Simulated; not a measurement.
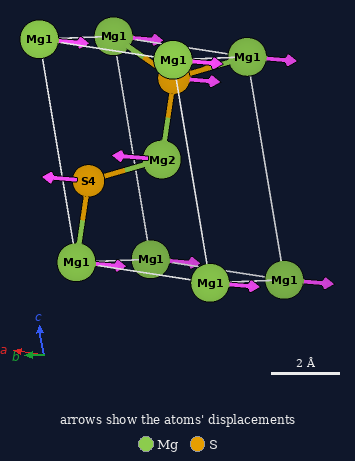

One vibrational mode of crystalline MgS at the zone centre of a doubled cell. The pink arrows give the relative displacements of the atoms. The picture is a ball-and-stick view of the cell of the calculation, seen from a free direction.

These are results of DFT PBEsol, scalar-relativistic, plane waves, PAW, not measurements. Set-up: plane-wave cutoff 420 eV; k-point mesh 6 × 6 × 8; occupations gaussian; smearing width 0.05 eV; no spin polarisation.

Frequencies are those without the non-analytic (LO–TO) term.

Describe the mode and give its frequency.

This is a doubly degenerate mode (one member of the set is drawn) at 79 cm⁻¹, the lowest level (the three translations aside). All motion is along [1 1 0] of the drawn cell; atoms of one kind move against one another, with no net shift of any sublattice; the Mg–S bond lengths don't change to first order, so for these it is a bending, tilting or sliding motion; the kinetic energy is shared as S 55 %, Mg 45 %. It changes sign from one half of the doubled cell to the other: it belongs to the zone boundary, q = (0, 0, 1/2) in the reciprocal vectors of the undoubled cell.

The PBEsol phonon run behind this took 54 s on 2 threads of Arm Neoverse V2, with a peak memory of 0.59 GiB. Command: `dft run input.yaml --threads 2 --pin off --max-ram 5120MiB --backend cpu --events-out ev --progress --plain --runs-dir out`. The host was shared with other jobs. The program was a development build.
